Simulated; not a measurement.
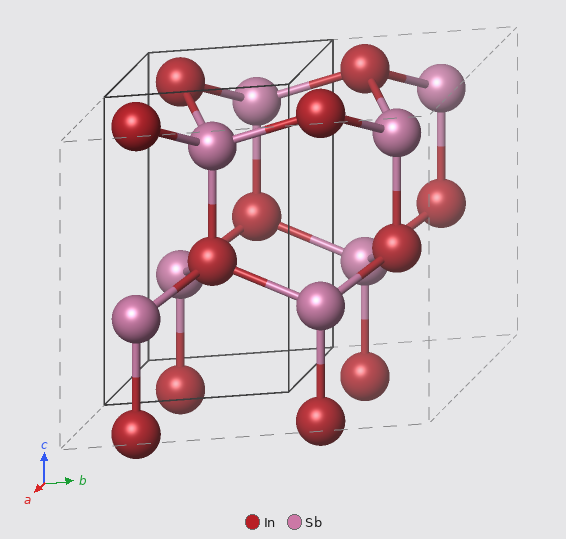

Ball-and-stick drawing of the structure, looking slightly off an axis. The picture spans 2×2×1 cells, one conventional unit cell being drawn with solid lines. Cell: a = 4.598 Å, b = 4.598 Å, c = 7.563 Å, α = 90.00°, β = 90.00°, γ = 120.00°.

The material is InSb. The atoms follow space group P6_3mc (No. 186); the Bravais lattice is primitive hexagonal. It adopts the structure known as wurtzite. With Z = 2, the cell contains 2 In, 2 Sb. Each In atom has four Sb in a tetrahedral arrangement at about 2.8 Å around it. Sb is linked to four In in a tetrahedral arrangement at about 2.8 Å. The bonds build a three-dimensional framework.

The structure comes from a structure listed in the Materials Project. What is shown is the relaxed result from DFT PBEsol, scalar-relativistic, plane waves, PAW.

Run time: the PBEsol cell relaxation behind this (4 atoms in its input) took 6.7 min of wall time on one thread of AMD EPYC (Zen 3), with a peak memory of 0.74 GiB. The host was shared, and the program was a development build.
